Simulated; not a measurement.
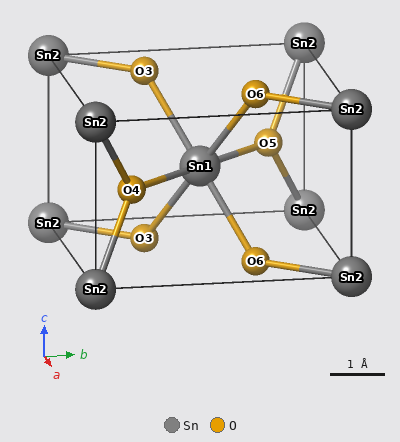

The structure as given in the input (ball-and-stick view of the cell of the calculation, seen slightly off an axis; atoms are numbered from 1 in the order of the input). An atom can appear more than once, as a periodic image. Near neighbours in the periodic cell (some may lie outside the picture): Sn has 6 O at 2.09 to 2.10 Å; O has 3 Sn at 2.09 to 2.10 Å.

# Single-point calculation of SnO₂

System: SnO₂ (6 atoms in the cell).
Method: DFT LDA, scalar-relativistic, plane waves, PAW, no spin polarisation.

The structure derives from a Materials Project entry. Figures and captions count atoms from 1; the log counts them from 0 in places.

## Log
```
Engine: dft, x86_64-unknown-linux-gnu
Pseudopotentials: kind: paw
Pseudopotential: Sn, paw, valence charge 14, recommended cutoff 420 eV (normal), Sn.paw
Pseudopotential: O, paw, valence charge 6, recommended cutoff 420 eV (normal), O.paw
Functional definition: SPW92
  exchange = slater_x
  correlation = pw_c
Crystal: 6 atoms, lattice volume = 75.517 Å³
Basis set: ecut = 420 eV, 1479 PW (Γ)
Bands: 32, of which v1, the nominal top of the filled ones, is band 26 counted from 1 (25 counted from 0)
Symmetry: 8 space group operations
Space group: Pnnm (ITA 58), of the structure as read, at distance tolerance 4.2e-5 Å
k-points: 36 of 96
Non-local potential: Sn, projectors of the file, l = 0: 2, l = 1: 2, l = 2: 2, l = 3: 2
Non-local potential: O, projectors of the file, l = 0: 2, l = 1: 2, l = 2: 1
PAW form: soft (Blöchl's): semilocal exchange-correlation on the pseudo side does not see the compensation charge
PAW frozen core: Sn, regenerated for the run's functional, and the local potential with it (the file was generated under x = pbe(κ = 0.804, μ = 0.2195149727645171), c = pbe(β = 0.06672455060314922))
PAW frozen core: O, regenerated for the run's functional, and the local potential with it (the file was generated under x = pbe(κ = 0.804, μ = 0.2195149727645171), c = pbe(β = 0.06672455060314922))
PAW one-centre angular grid: Sn, 590 points (default); XC on 64 Gauss nodes
PAW one-centre angular grid: O, 110 points (default); XC on 64 Gauss nodes
Initial density: superposition of atomic densities (neutral atoms: chi_scale 0, normalization atom), corrected by the library's trained network
Initial wavefunctions: pseudopotential atomic-orbital guess
Functional: x = slater, c = lda
SCF iter   1: F=—  HF=-13980.254514 eV  |F-HF|=—  |Δ(HF+E_count)|=         —  Δρ=1.92e-2  dr2=2.39e-1  ethr=1.77e-3  ⟨swp⟩=5.7  Hψ=5009  notcnv=0
preconditioner: auto → Resta (q_TF=auto, 2.564 Å⁻¹)  ε∞=3.7  [insulator: Δε(μ)=0.560 eV  Ē_g=18.877 eV  σ=0.100 eV  W_gap=1.00  n_scr=18 (ndim 8)  ℏωp=30.8 eV  f_vac=0.031  D(μ)=0.00/eV (n_scr^D=0)  ε∞_Penn≈3.7]
SCF iter   2: F=—  HF=-13980.187364 eV  |F-HF|=—  |Δ(HF+E_count)|=   6.72e-2  Δρ=4.95e-3  dr2=6.98e-3  ethr=4.59e-4  ⟨swp⟩=2.3  Hψ=1969  notcnv=0  defer=63
SCF iter   3: F=—  HF=-13980.184980 eV  |F-HF|=—  |Δ(HF+E_count)|=   2.38e-3  Δρ=2.15e-3  dr2=1.91e-3  ethr=1.34e-5  ⟨swp⟩=2.9  Hψ=2045  notcnv=0  defer=27
automatic band count: iteration 3 solves 31 bands in place of 32: the levels show a gap, and the empty bands left out lie too high to hold charge; the band table lists the bands solved (type scf.n_extra_bands for more)
SCF iter   4: F=—  HF=-13980.184360 eV  |F-HF|=—  |Δ(HF+E_count)|=   6.20e-4  Δρ=3.74e-4  dr2=8.59e-5  ethr=3.68e-6  ⟨swp⟩=2.0  Hψ=1878  notcnv=0  defer=27
SCF iter   5: F=—  HF=-13980.184358 eV  |F-HF|=—  |Δ(HF+E_count)|=   1.99e-6  Δρ=8.12e-5  dr2=4.20e-6  ethr=1.65e-7  ⟨swp⟩=1.8  Hψ=1392  notcnv=0  defer=27
SCF iter   6: F=—  HF=-13980.184359 eV  |F-HF|=—  |Δ(HF+E_count)|=   8.54e-7  Δρ=1.39e-5  dr2=1.18e-7  ethr=8.09e-9  ⟨swp⟩=2.7  Hψ=1644  notcnv=0  defer=27
SCF iter   7: F=-13980.184359 eV  HF=-13980.184359 eV  |F-HF|=1.30e-9  |Δ(HF+E_count)|=   1.80e-8  Δρ=2.10e-6  dr2=3.57e-9  ethr=1.92e-10  ⟨swp⟩=8.6  Hψ=4557  notcnv=0
SCF 1 converged in 7 iterations: F = -13980.184359 eV  dr2 = 3.57e-9
  greatest PAW one-centre occupation: 0.997 electrons in one spin orbital (limit 2), on the Sn atom at site 0 (counted from 0), in its partial waves of l = 2
SCF converged after 7 iterations
Free energy (F): -13980.184359 eV
Harris-Foulkes:  -13980.184359 eV  (|F-HF|=1.30e-9)
Internal energy: -13980.184359 eV  (E = F + TS)
E sigma→0 (E₀):  -13980.184359 eV
Entropy (-TS):   -0.000000 eV (-0.000 meV/atom)
Fermi energy:    8.591995 eV
--- Per-component energies (eV) ---
  E_band       = -171.693167
  E_kinetic    = 1073.298457
  E_local      = -2962.186847  (includes V_loc(G=0)·N_el)
  E_nonlocal   = 149.795757
  E_hartree    = 1510.315284
  E_xc         = -1039.926336
  E_vxc        = -561.717368  (∫ρ·V_xc dr)
  E_paw        = -8600.265160  (= ΣΔE_a)
  E_vpaw       = -891.523526  (= ΣTr[D̂ρ^β])
  E_aug_tail   = 0.010079  (compensation charges beyond the density's cutoff)
  E_ewald      = -4112.463075
  E_core_change = 1.237482  (= ΣΔE_core)
  E_smearing   = -0.000000  (= −TS)
  E_closure    = -0.000000  (closes the sum)
  Σ components = -13980.184359   (vs F -13980.184359, Δ=0.00e0)
--- Forces (eV/Å), atoms counted from 1 ---
  atom   1  Sn     0.00000000     0.00000000     0.00000000
  atom   2  Sn     0.00000000    -0.00000000     0.00000000
  atom   3  O      0.16896912     0.00850291     0.00000000
  atom   4  O      0.16896912    -0.00850291     0.00000000
  atom   5  O     -0.16896912     0.00850291     0.00000000
  atom   6  O     -0.16896912    -0.00850291     0.00000000
  max |Σ_I F_I| component: 2.78e-17 eV/Å
--- Stress (GPa, compression-positive) ---
      -10.447628       0.000000       0.000000
        0.000000     -10.696803       0.000000
        0.000000       0.000000     -12.520770
  P = ⅓ Tr σ = -11.2217 GPa (-112.217 kbar)
--- Band table (eV; the first three rows and the last of 36) ---
  k-point 0: bands = ["-12.5529", "-11.9278", "-11.7198", "-11.7010", "-11.6973", "-11.6143", "-11.5891", "-11.5167", "-11.4962", "-11.4923", "-10.0959", "-8.2982", "-8.2606", "-6.7957", "0.2877", "4.1745", "4.5216", "4.6003", "5.3877", "6.3308", "6.3477", "7.0665", "7.1026", "7.6263", "7.6328", "8.2510", "8.9330", "13.7703", "14.1157", "14.2681", "18.1787"]
  k-point 1: bands = ["-12.4410", "-11.8880", "-11.8862", "-11.8171", "-11.6778", "-11.6274", "-11.5802", "-11.5235", "-11.5199", "-11.5176", "-9.9320", "-7.9575", "-7.9265", "-6.9757", "0.2792", "4.2989", "4.4317", "4.7643", "4.7985", "5.5692", "6.0747", "6.1864", "6.2576", "7.6186", "7.6562", "8.1108", "10.4262", "14.2137", "15.1576", "15.2994", "16.9449"]
  k-point 2: bands = ["-12.2032", "-12.2031", "-12.1807", "-11.7635", "-11.5768", "-11.5683", "-11.5663", "-11.5584", "-11.5564", "-11.5226", "-9.3804", "-7.5575", "-7.3179", "-7.3008", "0.4330", "2.7024", "4.1787", "4.6952", "4.7595", "5.1743", "5.3702", "5.5767", "6.0719", "7.3761", "7.4756", "7.5508", "12.3743", "14.4304", "16.5791", "17.1015", "17.1340"]
  k-point 35: bands = ["-12.3502", "-12.3502", "-11.9366", "-11.9366", "-11.5911", "-11.5911", "-11.5320", "-11.5320", "-11.4937", "-11.4937", "-8.3053", "-8.3053", "-7.0850", "-7.0850", "0.4757", "0.4757", "3.4874", "3.4874", "5.7956", "5.7956", "5.8815", "5.8815", "7.4120", "7.4120", "7.5970", "7.5970", "12.4865", "12.4865", "16.6857", "16.6857", "18.6434"]
```

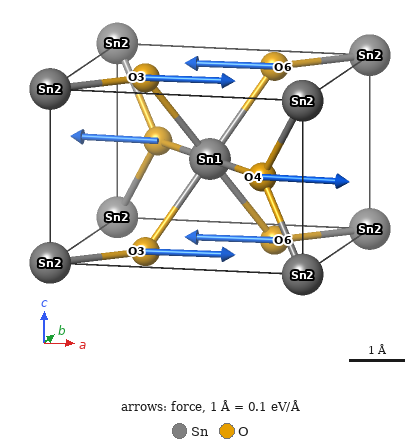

Forces on the atoms as blue arrows (ball-and-stick view of the cell of the calculation, seen slightly off an axis; atoms are numbered from 1 in the order of the input). The largest act on all 4 O atoms (0.17 eV/Å). The geometry is not a stationary point of this energy.

The run was set up as follows.

## Input file
```yaml
crystal:
  lattice:
    - [4.788004, 0.0, 0.0]
    - [0.0, 4.866582, 0.0]
    - [0.0, 0.0, 3.240898]
  atoms:
    - { symbol: Sn, position: [0.5, 0.5, 0.5] }
    - { symbol: Sn, position: [0.0, 0.0, 0.0] }
    - { symbol: O, position: [0.291855, 0.321042, 0.0] }
    - { symbol: O, position: [0.791855, 0.178958, 0.5] }
    - { symbol: O, position: [0.208145, 0.821042, 0.5] }
    - { symbol: O, position: [0.708145, 0.678958, 0.0] }
basis:
  ecutwfc: 420
kpoints:
  mp_grid: { grid: [4, 4, 6] }
hamiltonian:
  xc: lda
scf:
  occupations: { method: gaussian, width: 0.1 }
output:
  forces: true
  stress: true
  eigenvalues: true
```

Launch command:
```bash
dft run input.yaml --threads 2 --pin off --max-ram 5120MiB --backend cpu --events-out ev --progress --plain --runs-dir out
```

## Summary

```csv
quantity,value
outcome,converged
space group (tolerance 0.01 Å),Pnnm (58)
electrons treated,52
free energy,−13980.1844 eV
Fermi energy,8.592 eV
gap on the k-point mesh,0.68 eV
pressure,−11.22 GPa
largest force (length of the vector),0.169 eV/Å
hardware,"2 threads of AMD EPYC (Zen 3), 189 GiB of memory available, shared host"
wall time,9.8 s (CPU time 11 s)
peak memory,0.38 GiB
```

The cell is under a tension of 11.2 GPa at this level, so it is not at its volume of zero pressure.
